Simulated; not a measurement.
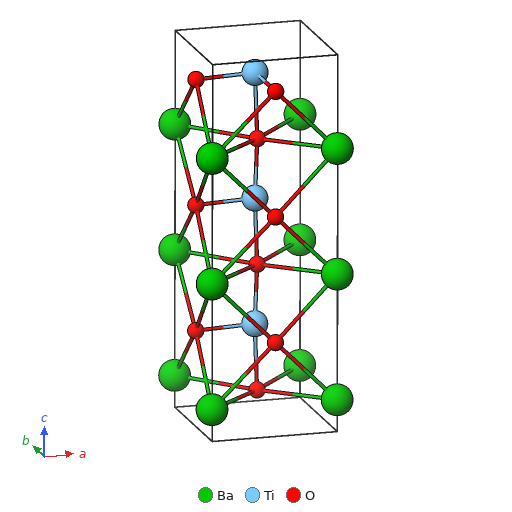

System: BaTiO₃, space group R3m (No. 160). The picture shows the cell.

The given structure:
```
CELL_PARAMETERS angstrom
2.84005 -1.63971 -2.33143
0.00000 3.27941 -2.33143
8.52016 4.91912 6.99430
ATOMIC_POSITIONS crystal
Ba 0.99721 0.99721 0.75153
Ba 0.99721 0.99721 0.08486
Ba 0.99721 0.99721 0.41820
Ti 0.48375 0.48375 0.92268
Ti 0.48375 0.48375 0.25602
Ti 0.48375 0.48375 0.58935
O 0.51025 0.01984 0.91385
O 0.51025 0.01984 0.24718
O 0.51025 0.01984 0.58052
O 0.01984 0.51025 0.91385
O 0.01984 0.51025 0.24718
O 0.01984 0.51025 0.58052
O 0.51025 0.51025 0.07732
O 0.51025 0.51025 0.41065
O 0.51025 0.51025 0.74399
```

Computed with an electronic-structure code: rigid slide of a crystal across a plane by tilting cell vector c, one fault a cell, unrelaxed, by plane-wave density functional theory with PAW datasets, free energies less that of the undisturbed cell; scalar-relativistic. Level: r2SCAN, no spin polarisation.

wave cutoff 500 eV; k mesh 6×6×2; occupations Gaussian; smearing width 0.05 eV; k shift (0, 0, 0) (mesh steps); start relaxed; height of the cut 0 (fraction of cell vector c); slip vector (1, 0) (multiples of cell vectors a and b).

What does the calculation give for the fault energy and shear traction against slip? The slip takes the values 0.0, 0.1, 0.2, 0.3, 0.4, 0.5, 0.6, 0.7, 0.8, 0.9.

The highest fault energy among the points, the barrier to rigid slip along this vector, is 7340 mJ/m² at slip 0.5; no local minimum, hence no metastable fault, shows among the points. The shear traction goes from 0 GPa at slip 0.0 to −25 GPa at 0.9, not monotonically, with a high of 59 GPa at 0.3 and a low of −61 GPa at 0.7. The spacing at cut is 1.87 Å.

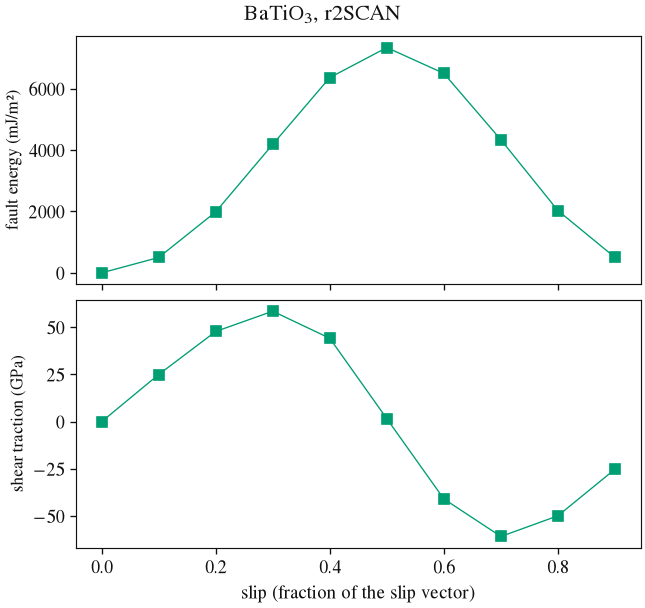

Cost: 10 of the runs behind this (r2SCAN single point; inputs of 15 atoms) took 24 to 37 s of wall time each (median 31 s), on 2 threads of Intel Xeon 6975P-C (Granite Rapids). Launch command: `dft run input.yaml --threads 2 --pin off --max-ram 5120MiB --backend cpu --events-out ev --progress --plain --runs-dir out`. The hosts were shared with other jobs. The program was a development build.
